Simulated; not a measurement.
# AuI: a relaxation, part 2 of 3

The task: find the equilibrium cell of AuI.

DFT PBE, scalar-relativistic, plane waves, PAW.

### Step 3. The relaxation

input.yaml

```yaml
crystal:
  lattice:
    - [4.35, 0.0, 0.0]
    - [0.0, 4.35, 0.0]
    - [0.0, 0.0, 13.73]
  atoms:
    - { symbol: Au, position: [0.25, 0.75, 0.75] }
    - { symbol: Au, position: [0.75, 0.75, 0.25] }
    - { symbol: Au, position: [0.75, 0.25, 0.75] }
    - { symbol: Au, position: [0.25, 0.25, 0.25] }
    - { symbol: I, position: [0.5, 0.0, 0.903] }
    - { symbol: I, position: [0.5, 0.0, 0.403] }
    - { symbol: I, position: [0.0, 0.5, 0.097] }
    - { symbol: I, position: [0.0, 0.5, 0.597] }
basis:
  ecutwfc: 420
kpoints:
  mp_grid: { grid: [6, 6, 2] }
hamiltonian:
  xc: pbe
scf:
  occupations: { method: gaussian, width: 0.02 }
output:
  forces: true
  stress: true
  eigenvalues: true
relax:
  adjacent_minimum: "off"
  f_tol: 0.005
  max_steps: 80
  cell: { stress_tol: 0.05 }
```

The run is started by

```sh
$ dft run input.yaml --threads 4 --pin off --max-ram 9216MiB --backend cpu --events-out ev --progress --plain --runs-dir out
```

Standard output:

```text
Warning: RAYON_NUM_THREADS=4 ignored (pool sized by the plan → 4); use --threads N
[... 9 set-up lines as earlier in the session ...]
Crystal: 8 atoms, lattice volume = 259.806 Å³
Basis set: ecut = 420 eV, 5053 PW (Γ), exchange–correlation on 60×60×192 points (8 copies of the dense FFT grid, shifted against one another)
Bands: 87, of which v1, the nominal top of the filled ones, is band 72 counted from 1 (71 counted from 0)
[... 2 set-up lines as earlier in the session ...]
k-points: 20 of 72
[... 8 set-up lines as earlier in the session ...]
SCF iter   1: F=—  HF=-82649.320909 eV  |F-HF|=—  |Δ(HF+E_count)|=         —  Δρ=1.10e-3  dr2=2.11e-3  ethr=1.77e-3  ⟨swp⟩=7.2  Hψ=7296  notcnv=0  defer=20
preconditioner: auto → Resta (q_TF=auto, 2.473 Å⁻¹)  ε∞=5.2  [insulator: Δε(μ)=1.605 eV  Ē_g=9.535 eV  σ=0.020 eV  W_gap=1.00  n_scr=74 (ndim 8)  ℏωp=19.5 eV  f_vac=0.132  D(μ)=0.00/eV (n_scr^D=0)  ε∞_Penn≈5.2]
SCF iter   2: F=—  HF=-82649.324693 eV  |F-HF|=—  |Δ(HF+E_count)|=   3.78e-3  Δρ=6.53e-4  dr2=1.12e-3  ethr=1.47e-6  ⟨swp⟩=3.1  Hψ=4058  notcnv=0  defer=169
SCF iter   3: F=—  HF=-82649.325215 eV  |F-HF|=—  |Δ(HF+E_count)|=   5.22e-4  Δρ=2.52e-4  dr2=1.21e-4  ethr=7.78e-7  ⟨swp⟩=2.0  Hψ=2129  notcnv=0  defer=169
SCF iter   4: F=—  HF=-82649.325362 eV  |F-HF|=—  |Δ(HF+E_count)|=   1.47e-4  Δρ=5.33e-5  dr2=7.37e-6  ethr=8.40e-8  ⟨swp⟩=2.0  Hψ=2284  notcnv=0  defer=169
SCF iter   5: F=—  HF=-82649.325380 eV  |F-HF|=—  |Δ(HF+E_count)|=   1.80e-5  Δρ=2.34e-5  dr2=2.52e-6  ethr=5.12e-9  ⟨swp⟩=2.0  Hψ=2684  notcnv=0  defer=169
SCF iter   6: F=—  HF=-82649.325381 eV  |F-HF|=—  |Δ(HF+E_count)|=   7.27e-7  Δρ=9.53e-6  dr2=2.54e-7  ethr=1.75e-9  ⟨swp⟩=2.3  Hψ=2379  notcnv=0  defer=169
SCF iter   7: F=-82649.325381 eV  HF=-82649.325381 eV  |F-HF|=2.90e-8  |Δ(HF+E_count)|=   9.20e-8  Δρ=4.05e-6  dr2=7.47e-8  ethr=6.94e-11  ⟨swp⟩=12.6  Hψ=8432  notcnv=0
SCF 1 converged in 7 iterations: F = -82649.325381 eV  dr2 = 7.47e-8
relax step   1: F+E_penalty+E_count = -82649.32538105 eV  Δ(F+E_penalty+E_count) = +0.000e0 eV  max|allowed force component| = 4.026e-1 eV/Å  Δτ_max = 0.0000 Å  P = +2.569 GPa  Ω = 259.806 Å³  (7 SCF iters, dr2 threshold 1.00e-7 eV, accepted)
Crystal: 8 atoms, lattice volume = 299.147 Å³
Basis set: ecut = 420 eV, 5857 PW (Γ), exchange–correlation on 60×60×192 points (8 copies of the dense FFT grid, shifted against one another)
Initial density: handed on by an earlier stage of this run
Initial wavefunctions: those handed on with the density
iter 1 solved again at ethr=6.26e-5 eV; its pass at ethr=3.10e-3 eV (dr2=9.02e-2 eV) is discarded
SCF iter   1: F=—  HF=-82649.439998 eV  |F-HF|=—  |Δ(HF+E_count)|=         —  Δρ=5.52e-3  dr2=9.40e-2  ethr=6.26e-5  ⟨swp⟩=3.8  Hψ=10593  notcnv=0
preconditioner: auto → Resta (q_TF=auto, 2.415 Å⁻¹)  ε∞=5.0  [insulator: Δε(μ)=1.855 eV  Ē_g=9.090 eV  σ=0.020 eV  W_gap=1.00  n_scr=74 (ndim 8)  ℏωp=18.2 eV  f_vac=0.203  D(μ)=0.00/eV (n_scr^D=0)  ε∞_Penn≈5.0]
SCF iter   2: F=—  HF=-82649.422253 eV  |F-HF|=—  |Δ(HF+E_count)|=   1.77e-2  Δρ=2.48e-3  dr2=1.13e-2  ethr=6.26e-5  ⟨swp⟩=2.6  Hψ=2635  notcnv=0
SCF iter   3: F=—  HF=-82649.422606 eV  |F-HF|=—  |Δ(HF+E_count)|=   3.53e-4  Δρ=1.03e-3  dr2=2.47e-3  ethr=7.83e-6  ⟨swp⟩=1.9  Hψ=2051  notcnv=0
SCF iter   4: F=—  HF=-82649.423315 eV  |F-HF|=—  |Δ(HF+E_count)|=   7.08e-4  Δρ=1.74e-4  dr2=1.32e-4  ethr=1.71e-6  ⟨swp⟩=2.0  Hψ=2699  notcnv=0
SCF iter   5: F=—  HF=-82649.423475 eV  |F-HF|=—  |Δ(HF+E_count)|=   1.60e-4  Δρ=5.57e-5  dr2=1.22e-5  ethr=9.17e-8  ⟨swp⟩=2.1  Hψ=2646  notcnv=0
SCF iter   6: F=—  HF=-82649.423483 eV  |F-HF|=—  |Δ(HF+E_count)|=   8.52e-6  Δρ=2.01e-5  dr2=1.21e-6  ethr=8.44e-9  ⟨swp⟩=2.0  Hψ=2860  notcnv=0
SCF iter   7: F=-82649.423486 eV  HF=-82649.423486 eV  |F-HF|=1.35e-7  |Δ(HF+E_count)|=   2.34e-6  Δρ=6.65e-6  dr2=1.66e-7  ethr=5.56e-10  ⟨swp⟩=8.9  Hψ=7879  notcnv=0
SCF 2 converged in 7 iterations: F = -82649.423486 eV  dr2 = 1.66e-7
relax step   2: F+E_penalty+E_count = -82649.42348564 eV  Δ(F+E_penalty+E_count) = -9.810e-2 eV  max|allowed force component| = 5.880e-1 eV/Å  Δτ_max = 0.0637 Å  P = -1.439 GPa  Ω = 299.147 Å³  energy of the carried Pulay correction = -6.209e-3 eV  (7 SCF iters, dr2 threshold 8.00e-7 eV, accepted)
Crystal: 8 atoms, lattice volume = 298.061 Å³
Basis set: ecut = 420 eV, 5865 PW (Γ), exchange–correlation on 60×60×192 points (8 copies of the dense FFT grid, shifted against one another)
iter 1 solved again at ethr=5.10e-6 eV; its pass at ethr=3.10e-3 eV (dr2=7.35e-3 eV) is discarded
SCF iter   1: F=—  HF=-82649.500614 eV  |F-HF|=—  |Δ(HF+E_count)|=         —  Δρ=2.80e-3  dr2=7.22e-3  ethr=5.10e-6  ⟨swp⟩=4.0  Hψ=9620  notcnv=0
preconditioner: auto → Resta (q_TF=auto, 2.417 Å⁻¹)  ε∞=5.0  [insulator: Δε(μ)=1.909 eV  Ē_g=9.141 eV  σ=0.020 eV  W_gap=1.00  n_scr=74 (ndim 8)  ℏωp=18.3 eV  f_vac=0.214  D(μ)=0.00/eV (n_scr^D=0)  ε∞_Penn≈5.0]
SCF iter   2: F=—  HF=-82649.500136 eV  |F-HF|=—  |Δ(HF+E_count)|=   4.78e-4  Δρ=1.39e-3  dr2=1.76e-3  ethr=5.02e-6  ⟨swp⟩=2.0  Hψ=2860  notcnv=0
SCF iter   3: F=—  HF=-82649.500385 eV  |F-HF|=—  |Δ(HF+E_count)|=   2.48e-4  Δρ=2.79e-4  dr2=1.49e-4  ethr=1.22e-6  ⟨swp⟩=2.8  Hψ=2765  notcnv=0
SCF iter   4: F=—  HF=-82649.500458 eV  |F-HF|=—  |Δ(HF+E_count)|=   7.38e-5  Δρ=6.38e-5  dr2=1.42e-5  ethr=1.04e-7  ⟨swp⟩=2.0  Hψ=2449  notcnv=0
SCF iter   5: F=—  HF=-82649.500470 eV  |F-HF|=—  |Δ(HF+E_count)|=   1.20e-5  Δρ=2.35e-5  dr2=2.25e-6  ethr=9.89e-9  ⟨swp⟩=2.0  Hψ=2460  notcnv=0
SCF iter   6: F=-82649.500474 eV  HF=-82649.500474 eV  |F-HF|=3.41e-7  |Δ(HF+E_count)|=   3.51e-6  Δρ=7.78e-6  dr2=1.95e-7  ethr=5.56e-10  ⟨swp⟩=9.2  Hψ=8434  notcnv=0
SCF 3 converged in 6 iterations: F = -82649.500474 eV  dr2 = 1.95e-7
relax step   3: F+E_penalty+E_count = -82649.50047423 eV  Δ(F+E_penalty+E_count) = -7.699e-2 eV  max|allowed force component| = 1.270e-1 eV/Å  Δτ_max = 0.0567 Å  P = -0.180 GPa  Ω = 298.061 Å³  energy of the carried Pulay correction = -6.049e-3 eV  (6 SCF iters, dr2 threshold 8.00e-7 eV, accepted)
[... 10 lines left out ...]
relax step   4: F+E_penalty+E_count = -82649.50503384 eV  Δ(F+E_penalty+E_count) = -4.560e-3 eV  max|allowed force component| = 5.324e-2 eV/Å  Δτ_max = 0.0193 Å  P = -0.018 GPa  Ω = 300.602 Å³  energy of the carried Pulay correction = -6.422e-3 eV  (5 SCF iters, dr2 threshold 8.00e-7 eV, accepted)
[... 11 lines left out ...]
relax step   5: F+E_penalty+E_count = -82649.50782477 eV  Δ(F+E_penalty+E_count) = -2.791e-3 eV  max|allowed force component| = 2.025e-2 eV/Å  Δτ_max = 0.0332 Å  P = +0.094 GPa  Ω = 307.071 Å³  energy of the carried Pulay correction = -7.356e-3 eV  (6 SCF iters, dr2 threshold 1.77e-7 eV, accepted)
[... 11 lines left out ...]
relax step   6: F+E_penalty+E_count = -82649.50812817 eV  Δ(F+E_penalty+E_count) = -3.034e-4 eV  max|allowed force component| = 6.284e-3 eV/Å  Δτ_max = 0.0040 Å  P = +0.028 GPa  Ω = 309.511 Å³  energy of the carried Pulay correction = -7.703e-3 eV  (6 SCF iters, dr2 threshold 2.63e-8 eV, accepted)
[... 10 lines left out ...]
relax step   7: F+E_penalty+E_count = -82649.50807203 eV  Δ(F+E_penalty+E_count) = +5.615e-5 eV  max|allowed force component| = 6.311e-5 eV/Å  Δτ_max = 0.0011 Å  P = +0.001 GPa  Ω = 310.370 Å³  energy of the carried Pulay correction = -7.824e-3 eV  (6 SCF iters, dr2 threshold 2.47e-9 eV, accepted)
Basis set: ecut = 420 eV, 6033 PW (Γ), exchange–correlation on 64×64×200 points (8 copies of the dense FFT grid, shifted against one another)
Initial wavefunctions: pseudopotential atomic-orbital guess (no wavefunctions were taken with the density)
iter 1 solved again at ethr=8.58e-7 eV; its pass at ethr=3.10e-3 eV (dr2=1.24e-3 eV) is discarded
SCF iter   1: F=—  HF=-82649.347873 eV  |F-HF|=—  |Δ(HF+E_count)|=         —  Δρ=1.77e-3  dr2=3.41e-4  ethr=8.58e-7  ⟨swp⟩=4.4  Hψ=12047  notcnv=0
preconditioner: auto → Resta (q_TF=auto, 2.401 Å⁻¹)  ε∞=4.9  [insulator: Δε(μ)=2.075 eV  Ē_g=9.074 eV  σ=0.020 eV  W_gap=1.00  n_scr=74 (ndim 8)  ℏωp=17.9 eV  f_vac=0.241  D(μ)=0.00/eV (n_scr^D=0)  ε∞_Penn≈4.9]
SCF iter   2: F=—  HF=-82649.450879 eV  |F-HF|=—  |Δ(HF+E_count)|=   1.03e-1  Δρ=8.91e-4  dr2=7.03e-5  ethr=2.37e-7  ⟨swp⟩=4.2  Hψ=3526  notcnv=0
SCF iter   3: F=—  HF=-82649.506434 eV  |F-HF|=—  |Δ(HF+E_count)|=   5.56e-2  Δρ=2.84e-4  dr2=1.06e-5  ethr=4.89e-8  ⟨swp⟩=3.0  Hψ=3085  notcnv=0
SCF iter   4: F=—  HF=-82649.514745 eV  |F-HF|=—  |Δ(HF+E_count)|=   8.31e-3  Δρ=3.97e-5  dr2=1.12e-6  ethr=7.38e-9  ⟨swp⟩=2.0  Hψ=2747  notcnv=0  defer=8
SCF iter   5: F=—  HF=-82649.514895 eV  |F-HF|=—  |Δ(HF+E_count)|=   1.50e-4  Δρ=8.09e-6  dr2=3.31e-7  ethr=7.79e-10  ⟨swp⟩=3.0  Hψ=3161  notcnv=0  defer=8
SCF iter   6: F=—  HF=-82649.514896 eV  |F-HF|=—  |Δ(HF+E_count)|=   1.50e-6  Δρ=3.25e-6  dr2=1.44e-7  ethr=2.30e-10  ⟨swp⟩=2.0  Hψ=2379  notcnv=0  defer=8
SCF iter   7: F=—  HF=-82649.514897 eV  |F-HF|=—  |Δ(HF+E_count)|=   1.64e-7  Δρ=2.13e-6  dr2=6.67e-8  ethr=9.99e-11  ⟨swp⟩=2.0  Hψ=2361  notcnv=0  defer=8
SCF iter   8: F=—  HF=-82649.514897 eV  |F-HF|=—  |Δ(HF+E_count)|=   4.11e-8  Δρ=1.13e-6  dr2=2.11e-8  ethr=4.63e-11  ⟨swp⟩=2.0  Hψ=2365  notcnv=0  defer=8
SCF iter   9: F=—  HF=-82649.514897 eV  |F-HF|=—  |Δ(HF+E_count)|=   5.86e-9  Δρ=6.15e-7  dr2=6.16e-9  ethr=1.46e-11  ⟨swp⟩=2.0  Hψ=2284  notcnv=0  defer=8
SCF iter  10: F=-82649.514897 eV  HF=-82649.514897 eV  |F-HF|=1.46e-11  |Δ(HF+E_count)|=   2.58e-9  Δρ=5.77e-8  dr2=1.31e-11  ethr=1.00e-12  ⟨swp⟩=5.2  Hψ=8292  notcnv=0
SCF 8 converged in 10 iterations: F = -82649.514897 eV  dr2 = 1.31e-11
relax step   8: F+E_penalty+E_count = -82649.51489662 eV  Δ(F+E_penalty+E_count) = -6.825e-3 eV  max|allowed force component| = 8.454e-4 eV/Å  Δτ_max = 0.0000 Å  P = +0.015 GPa  Ω = 310.370 Å³  stress off target by 1.52e-2 GPa  SCF on the basis re-selected at this cell (its energy is not comparable with the rows above)  (10 SCF iters)
basis re-selected at this cell: Δ(F+E_penalty+E_count) = -6.825e-3 eV, ΔP = +0.014 GPa vs the last step (what re-selecting the basis moved, of the pressure what is left beyond the Pulay correction that the steps carried, after the strain that the cell walked since its last selection, with what the two solves' SCF thresholds leave and, on support functions, any second-order correction that the steps lacked; it is no measure of the basis error at this ecutwfc). The dense FFT grid was sized anew with the basis: this SCF ran on 32×32×100 points, the steps before it on 30×30×96, so part of this shift can come from that change (see relax.cell in the input reference). This SCF's stress stands 1.52e-2 GPa from its target on what of the cell is left free (relax.cell.stress_tol is 5.00e-2 GPa) and its largest allowed force component is 8.45e-4 eV/Å (relax.f_tol is 5.00e-3 eV/Å): within both
SCF converged after 10 iterations
Free energy (F): -82649.514897 eV
Harris-Foulkes:  -82649.514897 eV  (|F-HF|=1.46e-11)
Internal energy: -82649.514897 eV  (E = F + TS)
E sigma→0 (E₀):  -82649.514897 eV
Fermi energy:    7.014956 eV
--- Per-component energies (eV) ---
  E_band       = -3384.200104
  E_kinetic    = 3174.015136
  E_local      = -23939.440496  (includes V_loc(G=0)·N_el)
  E_nonlocal   = -63.110667
  E_hartree    = 11084.451322
  E_xc         = -1417.776571
  E_vxc        = -1605.861462  (∫ρ·V_xc dr)
  E_paw        = -58095.569800  (= ΣΔE_a)
  E_vpaw       = -3118.711061  (= ΣTr[D̂ρ^β])
  E_aug_tail   = 0.005644  (compensation charges beyond the density's cutoff)
  E_ewald      = -13392.089464
  E_smearing   = -0.000000  (= −TS)
  E_closure    = -0.000000  (closes the sum)
  Σ components = -82649.514897   (vs F -82649.514897, Δ=0.00e0)
--- Forces (eV/Å), atoms counted from 1 ---
  atom   1  Au    -0.00000000    -0.00000000     0.00000000
  atom   2  Au     0.00000000    -0.00000000     0.00000000
  atom   3  Au     0.00000000    -0.00000000     0.00000000
  atom   4  Au    -0.00000000     0.00000000     0.00000000
  atom   5  I      0.00000000     0.00000000    -0.00084536
  atom   6  I      0.00000000     0.00000000    -0.00084536
  atom   7  I      0.00000000     0.00000000     0.00084536
  atom   8  I      0.00000000     0.00000000     0.00084536
  max |Σ_I F_I| component: 4.10e-29 eV/Å
--- Stress (GPa, compression-positive) ---
        0.014927       0.000000       0.000000
        0.000000       0.014927       0.000000
        0.000000       0.000000       0.015226
  P = ⅓ Tr σ = 0.0150 GPa (0.150 kbar)
--- Band table (eV; the first three rows and the last of 20) ---
  k-point 0: bands = ["-98.1734", "-98.1734", "-98.1723", "-98.1723", "-49.9119", "-49.9119", "-49.8989", "-49.8989", "-49.5375", "-49.5375", "-49.5239", "-49.5239", "-49.5218", "-49.5218", "-49.5012", "-49.5012", "-39.1080", "-39.1080", "-39.1051", "-39.1051", "-39.1030", "-39.1030", "-39.1025", "-39.1025", "-38.9690", "-38.9690", "-38.9689", "-38.9689", "-38.9291", "-38.9290", "-38.9290", "-38.9290", "-38.8998", "-38.8998", "-38.8989", "-38.8988", "-7.0692", "-6.9714", "-6.6241", "-6.5006", "0.3853", "0.6853", "1.0498", "1.0498", "1.9403", "1.9403", "2.1485", "2.1704", "2.5390", "2.5850", "2.8669", "2.8969", "2.8985", "3.3388", "3.3580", "3.5085", "3.5085", "3.5509", "3.5921", "3.5921", "3.8038", "3.8038", "4.1079", "4.1080", "4.5447", "4.5447", "4.5988", "4.5988", "5.3788", "5.3788", "5.9656", "5.9656", "8.0693", "8.7846", "9.0267", "9.3893", "9.6068", "9.7265", "10.3129", "10.3129", "11.7782", "12.2511", "12.6333", "13.0432", "13.8947", "14.0626", "14.1618"]
  k-point 1: bands = ["-98.1734", "-98.1734", "-98.1723", "-98.1723", "-49.9119", "-49.9119", "-49.8989", "-49.8989", "-49.5375", "-49.5375", "-49.5239", "-49.5239", "-49.5218", "-49.5218", "-49.5012", "-49.5012", "-39.1080", "-39.1080", "-39.1051", "-39.1051", "-39.1030", "-39.1030", "-39.1025", "-39.1025", "-38.9690", "-38.9690", "-38.9689", "-38.9689", "-38.9291", "-38.9291", "-38.9290", "-38.9290", "-38.8998", "-38.8998", "-38.8989", "-38.8989", "-7.0267", "-7.0267", "-6.5561", "-6.5561", "0.5239", "0.5239", "1.0500", "1.0500", "1.9396", "1.9396", "2.1557", "2.1557", "2.5489", "2.5489", "2.8977", "2.8977", "3.2214", "3.2214", "3.3527", "3.3527", "3.5085", "3.5085", "3.5904", "3.5904", "3.8175", "3.8175", "4.1080", "4.1080", "4.5149", "4.5149", "4.5991", "4.5991", "5.4135", "5.4135", "5.9493", "5.9493", "8.5022", "8.5022", "9.0726", "9.0726", "9.6640", "9.6640", "10.3078", "10.3078", "12.2260", "12.2260", "13.0116", "13.0116", "13.3738", "13.3738", "14.3022"]
  k-point 2: bands = ["-98.1733", "-98.1733", "-98.1724", "-98.1724", "-49.9110", "-49.9110", "-49.8998", "-49.8998", "-49.5365", "-49.5365", "-49.5229", "-49.5229", "-49.5224", "-49.5224", "-49.5027", "-49.5027", "-39.1079", "-39.1079", "-39.1053", "-39.1053", "-39.1029", "-39.1029", "-39.1026", "-39.1025", "-38.9690", "-38.9690", "-38.9689", "-38.9689", "-38.9290", "-38.9290", "-38.9290", "-38.9290", "-38.8998", "-38.8997", "-38.8989", "-38.8989", "-7.0165", "-6.9293", "-6.6262", "-6.5206", "0.5029", "0.7513", "0.9976", "1.0560", "2.0047", "2.0166", "2.2370", "2.2569", "2.5216", "2.5501", "2.7701", "2.8270", "2.8284", "3.0071", "3.2122", "3.2496", "3.5473", "3.5480", "3.6754", "3.8463", "3.8965", "3.9652", "4.0473", "4.0852", "4.4258", "4.4535", "4.5963", "4.6573", "5.0928", "5.2248", "5.5702", "5.7197", "8.3467", "9.0909", "9.0947", "9.1273", "9.4178", "9.5486", "10.9831", "11.0262", "12.3014", "12.4689", "12.7215", "12.8034", "13.6233", "13.9966", "14.1484"]
  k-point 19: bands = ["-98.1729", "-98.1729", "-98.1728", "-98.1728", "-49.9117", "-49.9117", "-49.8993", "-49.8993", "-49.5378", "-49.5378", "-49.5260", "-49.5260", "-49.5215", "-49.5215", "-49.4993", "-49.4993", "-39.1081", "-39.1081", "-39.1051", "-39.1051", "-39.1029", "-39.1029", "-39.1025", "-39.1025", "-38.9690", "-38.9690", "-38.9689", "-38.9689", "-38.9288", "-38.9288", "-38.9288", "-38.9288", "-38.8998", "-38.8998", "-38.8989", "-38.8989", "-6.8344", "-6.8344", "-6.4424", "-6.4424", "0.7169", "0.7169", "0.7860", "0.7860", "1.9003", "1.9003", "2.5325", "2.5325", "2.5924", "2.5924", "2.9911", "2.9911", "3.1103", "3.1103", "3.3455", "3.3455", "3.3670", "3.3670", "3.3915", "3.3915", "3.4908", "3.4908", "3.5620", "3.5620", "3.8792", "3.8792", "4.9405", "4.9405", "5.1901", "5.1901", "5.6341", "5.6341", "8.3268", "8.3268", "8.6777", "8.6777", "8.9906", "8.9906", "9.1719", "9.1719", "12.7316", "12.7316", "12.8008", "12.8008", "13.4449", "13.4449", "14.0516"]
--- Relaxed structure (7 steps of the walk, 7 accepted, 1 SCFs on fresh bases) ---
  F+E_penalty+E_count = -82649.51489662 eV   max|allowed force component| = 8.454e-4 eV/Å   (the final SCF, on the basis selected at the relaxed cell)
  cell:  # Å, volume = 310.3696 Å³
    - [4.600835493693854, -4.332720414563229e-33, 0.0]
    - [-4.332720414563229e-33, 4.600835493693854, 0.0]
    - [0.0, 0.0, 14.662424939280106]
  atoms:
    - { symbol: Au, position: [0.25, 0.75, 0.75] }
    - { symbol: Au, position: [0.75, 0.75, 0.25] }
    - { symbol: Au, position: [0.75, 0.25, 0.75] }
    - { symbol: Au, position: [0.25, 0.25, 0.25] }
    - { symbol: I, position: [0.5, 1.0390613421227113e-33, 0.8900357765716848] }
    - { symbol: I, position: [0.5, -7.761829732767527e-34, 0.39003577657168453] }
    - { symbol: I, position: [1.395676603017689e-34, 0.5, 0.10996422342831547] }
    - { symbol: I, position: [7.372700568357386e-34, 0.5, 0.6099642234283155] }
```

Wall time 62 s (4 threads of Arm Neoverse V1, shared host); peak memory 1.1 GiB.

Step by step:

| step | energy from step 1 (eV/cell) | largest force component (eV/Å) | pressure (GPa) | volume (Å³) |
| --- | --- | --- | --- | --- |
| 1 | 0.0000 | 0.4026 | 2.57 | 259.81 |
| 2 | -0.0981 | 0.5880 | -1.44 | 299.15 |
| 3 | -0.1751 | 0.1270 | -0.18 | 298.06 |
| 4 | -0.1797 | 0.0532 | -0.02 | 300.60 |
| 5 | -0.1824 | 0.0203 | 0.09 | 307.07 |
| 6 | -0.1827 | 0.0063 | 0.03 | 309.51 |
| 7 | -0.1827 | 0.0001 | 0.00 | 310.37 |
| 8 | -0.1895 | 0.0008 | 0.02 | 310.37 |

Step 1 is the start. Step 8 repeats the geometry before it on a plane-wave basis chosen anew for that cell, so its energy need not be comparable with the rows above.

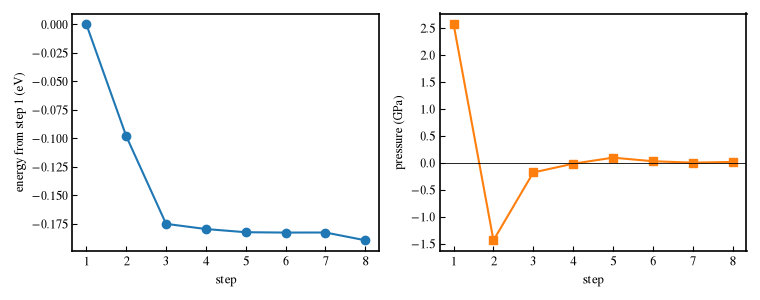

Energy and pressure along the relaxation.

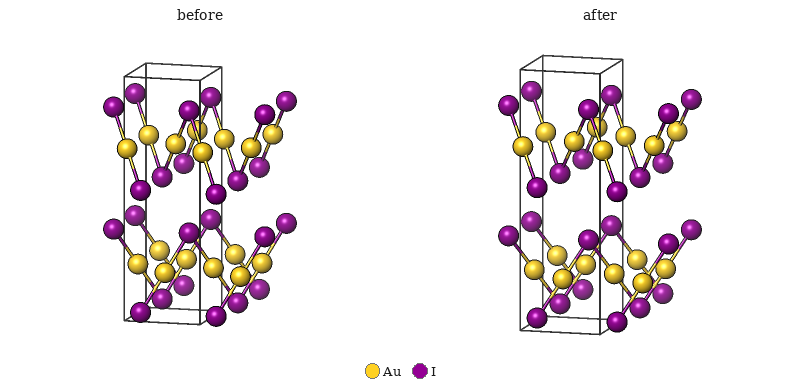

Before and after, at one scale.

|  | before | after | change |
| --- | --- | --- | --- |
| a (Å) | 4.350 | 4.601 | +5.8 % |
| b (Å) | 4.350 | 4.601 | +5.8 % |
| c (Å) | 13.730 | 14.662 | +6.8 % |
| volume (Å³/atom) | 32.48 | 38.80 | +19.5 % |
| shortest distance (Å) | 2.603 | 2.620 | +0.6 % |
| space group (0.01 Å) | P4_2/ncm | P4_2/ncm | same |

The end holds layers, chains or molecules that no bond joins, and this functional has no dispersion term, so the space between them comes out too large.

The run keeps the 16 symmetry operations of the start, so it could not have lowered the symmetry.

[end of part 2 of 3]
